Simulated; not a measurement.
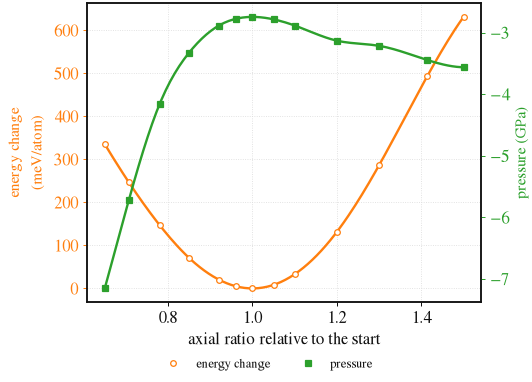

The picture above shows the energy change and pressure against relative axial ratio for GaP, space group F-43m (No. 216).

Starting cell:
```
CELL_PARAMETERS angstrom
0.00000 2.72525 2.72525
2.72525 0.00000 2.72525
2.72525 2.72525 0.00000
ATOMIC_POSITIONS crystal
Ga 0.00000 0.00000 0.00000
P 0.75000 0.75000 0.75000
```

How it was computed, with an electronic-structure code: deformation of a crystal at fixed volume, lengths along the axis scaled against those across it, fractional coordinates fixed, by plane-wave density functional theory with PAW datasets, free energies less that of the undisturbed cell, pressure positive in compression; scalar-relativistic. Level: LDA, no spin polarisation.

| setting | value |
| --- | --- |
| wave cutoff | 420 eV |
| k mesh | 10×10×10 |
| occupations | Gaussian |
| smearing width | 0.05 eV |
| k shift | (0, 0, 0) (mesh steps) |
| start | as given |
| path | tetragonal |
| axis direction | (0, 0, 1) (Cartesian unit vector) |

Where is the energy change lowest, and are there other minima?

Answer. The lowest computed point is at relative axial ratio 1.000 (0 meV/atom), and no other minimum shows.

Read off the course of the pressure.

Answer. It goes from −7.153 GPa at relative axial ratio 0.650 to −3.563 GPa at 1.500, not monotonically, with a high of −2.745 GPa at 1.000.

Caveats: gap closes along the scan on a mesh chosen for the insulator; reference crystal is not relaxed.

The computed values:

```tsv
axial ratio relative to the start	energy change (meV/atom)	pressure (GPa)
0.650	335	-7.153
0.707	247	-5.721
0.780	147	-4.160
0.850	71	-3.324
0.920	21	-2.887
0.960	5	-2.777
1.000	0	-2.745
1.050	8	-2.785
1.100	33	-2.885
1.200	132	-3.131
1.300	286	-3.215
1.414	493	-3.445
1.500	631	-3.563
```

Timing: 13 of the runs behind this (LDA single point; inputs of 2 atoms) took 5.6 to 15 s of wall time each (median 9.8 s), on one thread of AMD EPYC (Zen 3). Launch command: `dft run input.yaml --threads 1 --pin off --max-ram 2560MiB --backend cpu --events-out ev --progress --plain --runs-dir out`. The hosts were shared with other jobs. The program was a development build.
